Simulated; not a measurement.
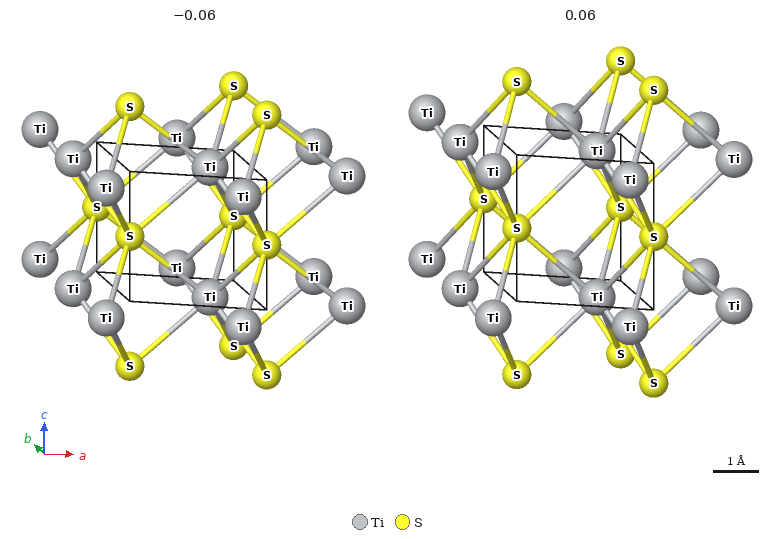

Crystalline TiS (set up in P-6m2), under strain along c alone (the other axes held, atoms fixed by symmetry), with energies (extrapolated to zero smearing) counted from the relaxed crystal, which is the row at zero. The picture shows the first and the last member. A ball-and-stick model of the cell of the calculation, seen slightly off an axis.

Computed with an electronic-structure code: DFT PBEsol, scalar-relativistic, plane waves, PAW. (plane-wave cutoff 420 eV; k-point mesh 15 × 15 × 14; occupations gaussian; smearing width 0.1 eV; no spin polarisation)

```tsv
strain	energy (meV/atom)	a (Å)	c (Å)
−0.06	64.78	3.221	2.994
−0.04	27.59	3.221	3.058
−0.02	6.64	3.221	3.122
0.0	0.00	3.221	3.185
0.02	6.07	3.221	3.249
0.04	?	?	?
0.06	50.76	3.221	3.377
```

**Estimate the missing row from the others, and compare with the calculation.**

A parabola through three neighbouring rows (0.0, 0.02, 0.06) gives, with Lagrange weights, (−0.3333)(0.00) + (1.0000)(6.07) + (0.3333)(50.76) = 22.99 meV/atom. The calculation gives 23.38 meV/atom (a = 3.221 Å, c = 3.313 Å). The estimate is 0.39 meV/atom too low. From the first member to the last: Ti–Ti 2.994 → 3.377 Å, S–Ti 2.387 → 2.511 Å.

The whole series:

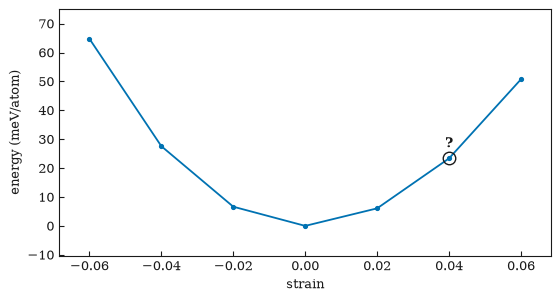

Cost: 7 of the runs behind this (PBEsol single point; inputs of 2 atoms) needed 4.8 to 7.9 s of wall time each (median 5.8 s), on one thread (processor not recorded). The program was a development build.
